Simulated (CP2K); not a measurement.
**Geometry relaxation, with input and output: BAs (part 2 of 3)**

BAs (2 atoms in the cell); DFT, PBE, Gaussian and plane waves, basis DZVP-MOLOPT-SR-GTH, GTH potentials (CP2K 2026.2); 5×5×5 k-mesh. The structure derives from an entry of the Crystallography Open Database. The geometry comes from this level: r2SCAN.

Geometry of the input (Å; fractional positions):
```
3.3826  0.0000  0.0000
1.6913  2.9294  0.0000
1.6913  0.9765  2.7619
B  -0.0000  0.0000  0.0000
As 0.2500  0.2500  0.2500
```

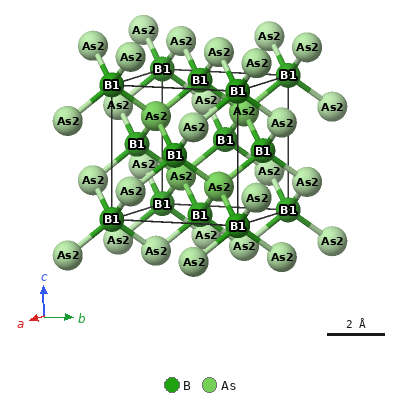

**Figure 1.** The structure as given in the input (ball-and-stick view of the cell 4 times as large as that of the calculation, set on its symmetry axes, seen slightly off an axis; neighbours outside the cell are drawn fainter; atoms are numbered from 1 in the order of the input).

## Log, continued
```
 STRESS| Eigenvectors and eigenvalues of the analytical stress tensor [bar]
 STRESS|                        1                   2                   3
 STRESS| Eigenvalues   3.30824983319E+04   3.30835715536E+04   3.30836289151E+04
 STRESS|      x           0.788354435526     -0.613118493646      0.050823190915
 STRESS|      y           0.500336659533      0.590877722806     -0.632871822582
 STRESS|      z           0.357995127219      0.524356014022      0.772586732637

 SPGR STRESS| Symmetrized stress tensor [GPa]
 SPGR STRESS|                        x                   y                   z
 SPGR STRESS|      x        3.30832329955E+00   1.23844394963E-17   1.24193779796E-17
 SPGR STRESS|      y        1.29544283439E-17   3.30832329960E+00  -5.81479861402E-17
 SPGR STRESS|      z       -2.35431470550E-18  -6.64548413031E-17   3.30832328090E+00
 SPGR STRESS| 1/3 Trace                                             3.30832329335E+00
 SPGR STRESS| Determinant                                           3.62096084148E+01

 SPGR STRESS| Eigenvectors and eigenvalues of the symmetrized stress tensor [GPa]
 SPGR STRESS|                        1                   2                   3
 SPGR STRESS| Eigenvalues   3.30832328090E+00   3.30832329955E+00   3.30832329960E+00
 SPGR STRESS|      x           0.000000000000      1.000000000000      0.000000000000
 SPGR STRESS|      y           0.000000000000      0.000000000000      1.000000000000
 SPGR STRESS|      z           1.000000000000      0.000000000000      0.000000000000

 OPT| **************************************************************************
 OPT| Step number                                                              0
 OPT| Optimization method                                                   BFGS
 OPT| Total energy [hartree]                                       -9.1410272719
 OPT| Internal pressure [bar]                                   33083.2329335212
 OPT| Used time [s]                                                       31.673
 OPT| **************************************************************************
 OPT| Estimated peak process memory [MiB]                                    241

 --------------------------
 OPTIMIZATION STEP:      1
 --------------------------

 CELL| Volume [angstrom^3]:                                            27.421331
 CELL| Vector a [angstrom]:       3.384     0.000     0.000   |a| =     3.384334
 CELL| Vector b [angstrom]:       1.691     2.931     0.000   |b| =     3.384334
 CELL| Vector c [angstrom]:       1.691     0.976     2.764   |c| =     3.384334
 CELL| Angle (b,c), alpha [degree]:                                    60.022404
 CELL| Angle (a,c), beta  [degree]:                                    60.016805
 CELL| Angle (a,b), gamma [degree]:                                    60.016805
 CELL| Numerically orthorhombic:                                              NO
 CELL| Periodicity                                                           XYZ

 Extrapolation method: initial_guess

 Number of electrons:                                                          8
 Number of occupied orbitals:                                                  4
 Number of molecular orbitals:                                                12

 Number of orbital functions:                                                 26
 Number of independent orbital functions:                                     26

 SCF WAVEFUNCTION OPTIMIZATION

  ------------------------------------------------------------------------------
     1 Broy./Diag. 0.30E+00    2.7     1.10680976        -9.3196042389 -9.32E+00
     2 Broy./Diag. 0.30E+00    1.7     0.16103839        -8.9593587380  3.60E-01
     3 Broy./Diag. 0.30E+00    2.0     0.11778807        -9.0633821683 -1.04E-01
     4 Broy./Diag. 0.30E+00    2.4     0.02002874        -9.1293259168 -6.59E-02
     5 Broy./Diag. 0.30E+00    3.2     0.00174384        -9.1458456091 -1.65E-02
     6 Broy./Diag. 0.30E+00    4.1     0.00068776        -9.1415550456  4.29E-03
     7 Broy./Diag. 0.30E+00    3.3     0.00004783        -9.1408485451  7.07E-04
     8 Broy./Diag. 0.30E+00    2.9     0.00005031        -9.1410507475 -2.02E-04
     9 Broy./Diag. 0.30E+00    2.4     0.00000575        -9.1410640194 -1.33E-05
    10 Broy./Diag. 0.30E+00    2.4     0.00000037        -9.1410648618 -8.42E-07

  *** SCF run converged in    10 steps ***

  Electronic density on regular grids:         -8.0000000000       -0.0000000000
  Core density on regular grids:                7.9999999983       -0.0000000017
  Total charge density on r-space grids:       -0.0000000017
  Total charge density g-space grids:          -0.0000000017

  Overlap energy of the core charge distribution:               0.00000006859776
  Self energy of the core charge distribution:                -19.62168858820840
  Core Hamiltonian energy:                                      5.10293087320853
  Hartree energy:                                               8.07588984039995
  Exchange-correlation energy:                                 -2.69819705576664
  Electronic entropic energy:                                  -0.00000000000000
  Fermi energy:                                                 0.27521252106084

  Total energy:                                                -9.14106486176880
  Total energy (extrapolated to T->0):                         -9.14106486176880

 ENERGY| Total FORCE_EVAL ( QS ) energy [hartree]             -9.141065946855880

 FORCES| Atomic forces [hartree/bohr]
 FORCES|   Atom     x               y               z               |f|
 FORCES|      1 -5.54410826E-05 -4.26235141E-05 -3.01704815E-05   7.61625600E-05
 FORCES|      2  5.06996053E-05  3.89858193E-05  2.75652291E-05   6.96432764E-05
 FORCES| Sum    -4.74147725E-06 -3.63769483E-06 -2.60525241E-06
 FORCES| Total atomic force                                       6.51933818E-06

 STRESS| Analytical stress tensor [bar]
 STRESS|                        x                   y                   z
 STRESS|      x        3.08430864465E+04   4.85969841457E+02   3.43707682638E+02
 STRESS|      y        4.85969841457E+02   3.02104528743E+04   3.46049077009E+02
 STRESS|      z        3.43707682638E+02   3.46049077009E+02   2.99658388456E+04
 STRESS| 1/3 Trace                                             3.03397927221E+04
 STRESS| Determinant                                           2.79074537839E+13

 STRESS| Eigenvectors and eigenvalues of the analytical stress tensor [bar]
 STRESS|                        1                   2                   3
 STRESS| Eigenvalues   2.97211186531E+04   3.00230939315E+04   3.12751655818E+04
 STRESS|      x          -0.000048324059     -0.587444787515      0.809264245649
 STRESS|      y          -0.577360022677      0.660772298588      0.479620030475
 STRESS|      z           0.816489682653      0.467213646033      0.339199067041

 SPGR STRESS| Symmetrized stress tensor [GPa]
 SPGR STRESS|                        x                   y                   z
 SPGR STRESS|      x        3.03315144314E+00  -8.89609698699E-04  -6.29208828118E-04
 SPGR STRESS|      y       -8.89609698699E-04   3.03417854553E+00  -7.26547772586E-04
 SPGR STRESS|      z       -6.29208828118E-04  -7.26547772586E-04   3.03469207954E+00
 SPGR STRESS| 1/3 Trace                                             3.03400735607E+00
 SPGR STRESS| Determinant                                           2.79286393738E+01

 SPGR STRESS| Eigenvectors and eigenvalues of the symmetrized stress tensor [GPa]
 SPGR STRESS|                        1                   2                   3
 SPGR STRESS| Eigenvalues   3.03228863269E+00   3.03452753816E+00   3.03520589735E+00
 SPGR STRESS|      x           0.783982436185     -0.620783003637     -0.000046352899
 SPGR STRESS|      y           0.506834631106      0.640120959485     -0.577376665566
 SPGR STRESS|      z           0.358455292142      0.452629671612      0.816477913916

 OPT| **************************************************************************
 OPT| Step number                                                              1
 OPT| Optimization method                                                   BFGS
 OPT| Total energy [hartree]                                       -9.1410659469
 OPT| Internal pressure [bar]                                   30340.0735606984
 OPT| Effective energy change [hartree]                            -0.0000386749
 OPT| Predicted energy change [hartree]                            -0.0000202313
 OPT| Scaling factor                                                0.0000000000
 OPT| Step size                                                     0.0039790906
 OPT| Trust radius                                                  0.4724315332
 OPT| Decrease in energy                                                     YES
 OPT| Used time [s]                                                       30.867
 OPT|
 OPT| Maximum step size                                             0.0039790906
 OPT| Convergence limit for maximum step size                       0.0030000000
 OPT| Maximum step size is converged                                          NO
 OPT|
 OPT| RMS step size                                                 0.0018362672
 OPT| Convergence limit for RMS step size                           0.0015000000
 OPT| RMS step size is converged                                              NO
 OPT|
 OPT| Maximum gradient                                              0.0036543102
 OPT| Convergence limit for maximum gradient                        0.0003000000
 OPT| Maximum gradient is converged                                           NO
 OPT|
 OPT| RMS gradient                                                  0.0016863878
 OPT| Convergence limit for RMS gradient                            0.0003000000
 OPT| RMS gradient is converged                                               NO
 OPT|
 OPT| Pressure deviation [bar]                                  30340.0735606984
 OPT| Pressure tolerance [bar]                                    300.0000000000
 OPT| Pressure is converged                                                   NO
 OPT| **************************************************************************
 OPT| Estimated peak process memory after this step [MiB]                    243

 --------------------------
 OPTIMIZATION STEP:      2
 --------------------------

 CELL| Volume [angstrom^3]:                                            28.026398
 CELL| Vector a [angstrom]:       3.404     0.000     0.000   |a| =     3.403679
 CELL| Vector b [angstrom]:       1.691     2.954     0.000   |b| =     3.403698
 CELL| Vector c [angstrom]:       1.691     0.976     2.788   |c| =     3.403707
 CELL| Angle (b,c), alpha [degree]:                                    60.272807
 CELL| Angle (a,c), beta  [degree]:                                    60.204874
 CELL| Angle (a,b), gamma [degree]:                                    60.204785
 CELL| Numerically orthorhombic:                                              NO
 CELL| Periodicity                                                           XYZ

 Extrapolation method: initial_guess

 Number of electrons:                                                          8
 Number of occupied orbitals:                                                  4
 Number of molecular orbitals:                                                12

 Number of orbital functions:                                                 26
 Number of independent orbital functions:                                     26

 SCF WAVEFUNCTION OPTIMIZATION

  ------------------------------------------------------------------------------
     1 Broy./Diag. 0.30E+00    3.8     1.09814466        -9.3039839539 -9.30E+00
     2 Broy./Diag. 0.30E+00    3.2     0.15535486        -8.9709350930  3.33E-01
     3 Broy./Diag. 0.30E+00    4.2     0.11231216        -9.0679005301 -9.70E-02
     4 Broy./Diag. 0.30E+00    2.7     0.01941221        -9.1298199492 -6.19E-02
     5 Broy./Diag. 0.30E+00    3.1     0.00165380        -9.1459676142 -1.61E-02
     6 Broy./Diag. 0.30E+00    2.9     0.00068130        -9.1417446768  4.22E-03
     7 Broy./Diag. 0.30E+00    4.7     0.00004791        -9.1410368252  7.08E-04
     8 Broy./Diag. 0.30E+00    4.3     0.00005041        -9.1412414468 -2.05E-04
     9 Broy./Diag. 0.30E+00    4.0     0.00000114        -9.1412565792 -1.51E-05
    10 Broy./Diag. 0.30E+00    3.4     0.00000131        -9.1412596412 -3.06E-06
    11 Broy./Diag. 0.30E+00    2.8     0.00000035        -9.1412605846 -9.43E-07

  *** SCF run converged in    11 steps ***

  Electronic density on regular grids:         -8.0000000000        0.0000000000
  Core density on regular grids:                7.9999999982       -0.0000000018
  Total charge density on r-space grids:       -0.0000000018
  Total charge density g-space grids:          -0.0000000018

  Overlap energy of the core charge distribution:               0.00000005269419
  Self energy of the core charge distribution:                -19.62168858820840
  Core Hamiltonian energy:                                      5.06503711343028
  Hartree energy:                                               8.10077464333734
  Exchange-correlation energy:                                 -2.68538380588962
  Electronic entropic energy:                                  -0.00000000000000
  Fermi energy:                                                 0.26558004049305

  Total energy:                                                -9.14126058463622
  Total energy (extrapolated to T->0):                         -9.14126058463622

 ENERGY| Total FORCE_EVAL ( QS ) energy [hartree]             -9.141261269389792

 FORCES| Atomic forces [hartree/bohr]
 FORCES|   Atom     x               y               z               |f|
 FORCES|      1 -5.59832423E-04 -4.26730017E-04 -3.03236486E-04   7.66461490E-04
 FORCES|      2  5.60395268E-04  4.27160666E-04  3.03542707E-04   7.67233515E-04
 FORCES| Sum     5.62845844E-07  4.30649198E-07  3.06220828E-07
 FORCES| Total atomic force                                       7.72026795E-07

 STRESS| Analytical stress tensor [bar]
 STRESS|                        x                   y                   z
 STRESS|      x        6.78375689709E+03   5.60304387309E+03   3.97419133196E+03
 STRESS|      y        5.60304387309E+03  -4.02469669571E+02   4.01425708076E+03
 STRESS|      z        3.97419133196E+03   4.01425708076E+03  -3.22727364187E+03
 STRESS| 1/3 Trace                                             1.05133786188E+03
 STRESS| Determinant                                           1.85945589544E+11

 STRESS| Eigenvectors and eigenvalues of the analytical stress tensor [bar]
 STRESS|                        1                   2                   3
 STRESS| Eigenvalues  -6.07035821892E+03  -2.59225657188E+03   1.18166283765E+04
 STRESS|      x          -0.000653990703     -0.591006698533      0.806666383696
 STRESS|      y          -0.577538913138      0.658756012167      0.482171463534
 STRESS|      z           0.816362894862      0.465565890850      0.341760186635

 SPGR STRESS| Symmetrized stress tensor [GPa]
 SPGR STRESS|                        x                   y                   z
 SPGR STRESS|      x        1.08632857928E-01  -3.88310566237E-04  -2.75427040658E-04
 SPGR STRESS|      y       -3.88310566237E-04   1.09080337932E-01  -3.18109886669E-04
 SPGR STRESS|      z       -2.75427040658E-04  -3.18109886669E-04   1.09304076344E-01
 SPGR STRESS| 1/3 Trace                                             1.09005757401E-01
 SPGR STRESS| Determinant                                           1.29518566386E-03

 SPGR STRESS| Eigenvectors and eigenvalues of the symmetrized stress tensor [GPa]
 SPGR STRESS|                        1                   2                   3
 SPGR STRESS| Eigenvalues   1.08255071254E-01   1.09232786570E-01   1.09529414380E-01
 SPGR STRESS|      x           0.783327942698     -0.621608443680     -0.000526245592
 SPGR STRESS|      y           0.507135511290      0.639562491937     -0.577731245560
 SPGR STRESS|      z           0.359459187359      0.452286150190      0.816226886944
```

The PBE relaxation behind this (2 atoms in its input) took 3 min (wall time) on 2 threads of Intel Xeon at 2.5 GHz (Skylake/Cascade Lake). Command: `cp2k.psmp -i run.inp`. The host was shared with other jobs, which can slow a run.
